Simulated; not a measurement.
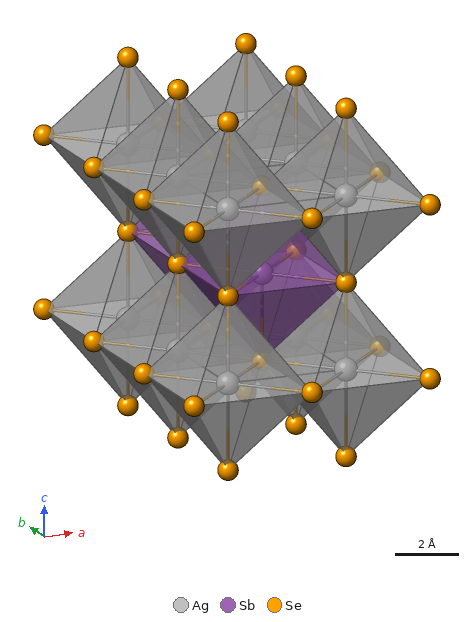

**Figure 1.** The input geometry (polyhedral view of the cell of the calculation, repeated 1 × 2 × 1, seen slightly off an axis; polyhedra are completed across the faces of the cell).

# Run report: AgSbSe$_{2}$ (charge −0.2), single-point calculation

AgSbSe$_{2}$ (P4/mmm, 4 atoms in the cell, total charge −0.2), computed with DFT PBE, scalar-relativistic, plane waves, PAW, no spin polarisation.

The structure derives from a Materials Project entry.

### Input
```yaml
crystal:
  lattice:
    - [4.094801, 0.0, 0.0]
    - [0.0, 4.094801, 0.0]
    - [0.0, 0.0, 5.78015]
  atoms:
    - { symbol: Ag, position: [0.0, 0.0, 0.0] }
    - { symbol: Sb, position: [0.5, 0.5, 0.5] }
    - { symbol: Se, position: [0.0, 0.0, 0.5] }
    - { symbol: Se, position: [0.5, 0.5, 0.0] }
total_charge: -0.2
basis:
  ecutwfc: 420
  fft_grid_basis: typed
kpoints:
  mp_grid: { grid: [8, 8, 6] }
hamiltonian:
  xc: pbe
scf:
  occupations: { method: gaussian, width: 0.05 }
output:
  forces: true
  stress: true
  eigenvalues: true
  bader: true
  write_density: true
  volumetric_format: npy
```

Machine: 1 thread of Intel Xeon (Granite Rapids), 128 GiB of memory available, shared host.

Launched with:
```bash
dft run input.yaml --threads 1 --pin off --max-ram 2560MiB --backend cpu --events-out ev --progress --plain --runs-dir out
```

### Output
```
Engine: dft, x86_64-unknown-linux-gnu
Pseudopotentials: kind: paw
Pseudopotential: Ag, paw, valence charge 19, recommended cutoff 420 eV (normal), Ag.paw
Pseudopotential: Sb, paw, valence charge 15, recommended cutoff 420 eV (normal), Sb.paw
Pseudopotential: Se, paw, valence charge 16, recommended cutoff 420 eV (normal), Se.paw
Functional definition: PBE
  parameter kappa = 0.804
  parameter beta = 0.06672455060314922
  exchange = pbe_x(kappa = kappa, mu = beta*pi^2/3)
  correlation = pbe_c(beta = beta)
Crystal: 4 atoms, lattice volume = 96.918 Å³
Basis set: ecut = 420 eV, 1891 PW (Γ), exchange–correlation on 60×60×80 points (8 copies of the dense FFT grid, shifted against one another)
Bands: 40, of which v1, the nominal top of the filled ones, is band 33 counted from 1 (32 counted from 0)
Symmetry: 16 space group operations
Space group: P4/mmm (ITA 123), of the structure as read, at distance tolerance 4.6e-5 Å
k-points: 60 of 384
Non-local potential: Ag, projectors of the file, l = 0: 3, l = 1: 2, l = 2: 2, l = 3: 1
Non-local potential: Sb, projectors of the file, l = 0: 2, l = 1: 2, l = 2: 2, l = 3: 2
Non-local potential: Se, projectors of the file, l = 0: 2, l = 1: 2, l = 2: 3, l = 3: 1
PAW form: soft (Blöchl's): semilocal exchange-correlation on the pseudo side does not see the compensation charge
PAW one-centre angular grid: Ag, 590 points (default); XC on 64 Gauss nodes
PAW one-centre angular grid: Sb, 590 points (default); XC on 64 Gauss nodes
PAW one-centre angular grid: Se, 590 points (default); XC on 64 Gauss nodes
Initial density: superposition of atomic densities (neutral atoms scaled as one to the charged cell's electrons: chi_scale 0, normalization atom), corrected by the library's trained network
Initial wavefunctions: pseudopotential atomic-orbital guess
Functional: x = pbe(κ = 0.804, μ = 0.2195149727645171), c = pbe(β = 0.06672455060314922)
SCF iter   1: F=—  HF=-25011.656483 eV  |F-HF|=—  |Δ(HF+E_count)|=         —  Δρ=1.32e-2  dr2=2.26e-1  ethr=1.77e-3  ⟨swp⟩=7.5  Hψ=9464  notcnv=0  defer=2
preconditioner: auto → LDOS  [metal: Δε(μ)=0.030 eV  Ē_g=9.008 eV  σ=0.050 eV  W_gap=0.31  n_scr=28 (ndim 8)  ℏωp=20.0 eV  f_vac=0.020  D(μ)=1.83/eV (n_scr^D=6)  β→1.0]
SCF iter   2: F=—  HF=-25011.612388 eV  |F-HF|=—  |Δ(HF+E_count)|=   4.41e-2  Δρ=7.45e-3  dr2=4.30e-2  ethr=3.41e-4  ⟨swp⟩=2.2  Hψ=5183  notcnv=0  defer=107
SCF iter   3: F=—  HF=-25011.596357 eV  |F-HF|=—  |Δ(HF+E_count)|=   1.60e-2  Δρ=1.08e-3  dr2=1.04e-3  ethr=6.49e-5  ⟨swp⟩=2.0  Hψ=4586  notcnv=0  defer=107
SCF iter   4: F=—  HF=-25011.595905 eV  |F-HF|=—  |Δ(HF+E_count)|=   4.52e-4  Δρ=1.87e-4  dr2=4.98e-5  ethr=1.57e-6  ⟨swp⟩=2.0  Hψ=4279  notcnv=0  defer=107
SCF iter   5: F=—  HF=-25011.595887 eV  |F-HF|=—  |Δ(HF+E_count)|=   1.74e-5  Δρ=8.04e-5  dr2=4.11e-6  ethr=7.52e-8  ⟨swp⟩=2.0  Hψ=4043  notcnv=0  defer=107
SCF iter   6: F=—  HF=-25011.595889 eV  |F-HF|=—  |Δ(HF+E_count)|=   1.67e-6  Δρ=2.16e-5  dr2=3.11e-7  ethr=6.20e-9  ⟨swp⟩=2.0  Hψ=4225  notcnv=0  defer=107
SCF iter   7: F=-25011.595890 eV  HF=-25011.595890 eV  |F-HF|=1.07e-8  |Δ(HF+E_count)|=   3.71e-7  Δρ=5.34e-6  dr2=2.34e-8  ethr=1.51e-10  ⟨swp⟩=9.7  Hψ=10277  notcnv=0
SCF 1 converged in 7 iterations: F = -25011.595890 eV  dr2 = 2.34e-8
  greatest PAW one-centre occupation: 1.000 electrons in one spin orbital (limit 2), on the Ag atom at site 0 (counted from 0), in its partial waves of l = 0
SCF converged after 7 iterations
Free energy (F): -25011.595890 eV
Harris-Foulkes:  -25011.595890 eV  (|F-HF|=1.07e-8)
Internal energy: -25011.593138 eV  (E = F + TS)
E sigma→0 (E₀):  -25011.594514 eV
Entropy (-TS):   -0.002751 eV (-0.688 meV/atom)
Fermi energy:    10.406610 eV
--- Per-component energies (eV) ---
  E_band       = -1219.133404
  E_kinetic    = 971.648667
  E_local      = -8930.899430  (includes V_loc(G=0)·N_el)
  E_nonlocal   = -746.387386
  E_hartree    = 4242.154571
  E_xc         = -531.998947
  E_vxc        = -527.703776  (∫ρ·V_xc dr)
  E_paw        = -12301.420025  (= ΣΔE_a)
  E_vpaw       = -470.099555  (= ΣTr[D̂ρ^β])
  E_aug_tail   = -0.000904  (compensation charges beyond the density's cutoff)
  E_ewald      = -7714.689685
  E_smearing   = -0.002751  (= −TS)
  E_closure    = 0.000000  (closes the sum)
  E_deformation_potential = -3.085156  (in the stress; not in F)
  Σ components = -25011.595890   (vs F -25011.595890, Δ=0.00e0)
--- Forces (eV/Å), atoms counted from 1 ---
  atom   1  Ag    -0.00000000     0.00000000     0.00000000
  atom   2  Sb     0.00000000     0.00000000     0.00000000
  atom   3  Se     0.00000000     0.00000000     0.00000000
  atom   4  Se     0.00000000     0.00000000     0.00000000
  max |Σ_I F_I| component: 4.91e-29 eV/Å
--- Stress (GPa, compression-positive) ---
        0.191233       0.000000       0.000000
        0.000000       0.191233       0.000000
        0.000000       0.000000      -0.591537
  P = ⅓ Tr σ = -0.0697 GPa (-0.697 kbar)
--- Band table (eV; the first three rows and the last of 60) ---
  k-point 0: bands = ["-80.6817", "-44.2098", "-44.1789", "-44.1789", "-37.8497", "-37.8482", "-37.7719", "-37.7719", "-37.7485", "-37.1712", "-37.1444", "-37.1444", "-37.0714", "-37.0702", "-19.3545", "-19.3471", "-19.3068", "-19.3068", "-19.3040", "-4.1352", "-2.2534", "2.8473", "4.6718", "6.2548", "6.2548", "6.6119", "6.8161", "6.8767", "6.8767", "6.9912", "8.5466", "9.0220", "9.0220", "11.0857", "13.5825", "14.1551", "14.1551", "15.1230", "17.2455", "17.2455"]
  k-point 1: bands = ["-80.6817", "-44.2098", "-44.1789", "-44.1789", "-37.8498", "-37.8482", "-37.7719", "-37.7719", "-37.7485", "-37.1712", "-37.1444", "-37.1444", "-37.0714", "-37.0702", "-19.3545", "-19.3471", "-19.3069", "-19.3069", "-19.3039", "-4.0836", "-2.3248", "2.5766", "5.1089", "6.1920", "6.1920", "6.6135", "6.8163", "6.8886", "6.9944", "6.9944", "8.6205", "8.9515", "8.9515", "11.6278", "13.6002", "13.9916", "14.0728", "14.0728", "17.5328", "17.5328"]
  k-point 2: bands = ["-80.6817", "-44.2098", "-44.1789", "-44.1789", "-37.8498", "-37.8482", "-37.7719", "-37.7719", "-37.7485", "-37.1712", "-37.1444", "-37.1444", "-37.0714", "-37.0702", "-19.3545", "-19.3471", "-19.3069", "-19.3069", "-19.3038", "-3.9648", "-2.4863", "2.2548", "5.3804", "6.0999", "6.0999", "6.6167", "6.8167", "7.2162", "7.2162", "7.4429", "8.7226", "8.7884", "8.7884", "11.9505", "12.9846", "13.6379", "13.9528", "13.9528", "17.1777", "17.3809"]
  k-point 59: bands = ["-80.6817", "-44.2097", "-44.1796", "-44.1796", "-37.8498", "-37.8478", "-37.7719", "-37.7719", "-37.7483", "-37.1711", "-37.1444", "-37.1444", "-37.0714", "-37.0699", "-19.3560", "-19.3426", "-19.3086", "-19.3086", "-19.2977", "-2.6667", "-2.1652", "0.9628", "4.2884", "4.2884", "5.7270", "7.0125", "7.0125", "7.0334", "7.0334", "7.1344", "7.2240", "8.2534", "9.4550", "10.6125", "13.8967", "15.1623", "15.1623", "16.0416", "16.0416", "16.5955"]
--- Bader charges: 4 sites ---
  site symbol  charge [e]  shift [e]
     0     Ag      0.3037     0.0000
     1     Sb      0.7380     0.0000
     2     Se     -0.6189     0.0000
     3     Se     -0.6228     0.0000
  estimated error of the sums over rays = 3.5e-4 e
```

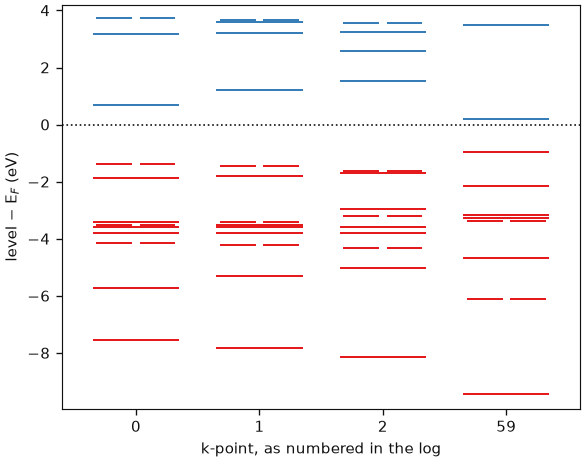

**Figure 2.** Kohn–Sham levels near the Fermi level (dotted) at the few k-points that the log prints; levels within 0.02 eV of each other stand side by side. The system is metallic on the full mesh.

### Summary

| quantity | value |
| --- | --- |
| outcome | converged |
| space group (tolerance 0.01 Å) | P4/mmm (123) |
| electrons treated | 66.200 |
| free energy | −25011.5959 eV |
| Fermi energy | 10.407 eV |
| gap on the k-point mesh | none (metallic) |
| pressure | −0.07 GPa |
| largest force (length of the vector) | under 0.001 eV/Å |
| wall time | 24 s |
| peak memory | 0.61 GiB |
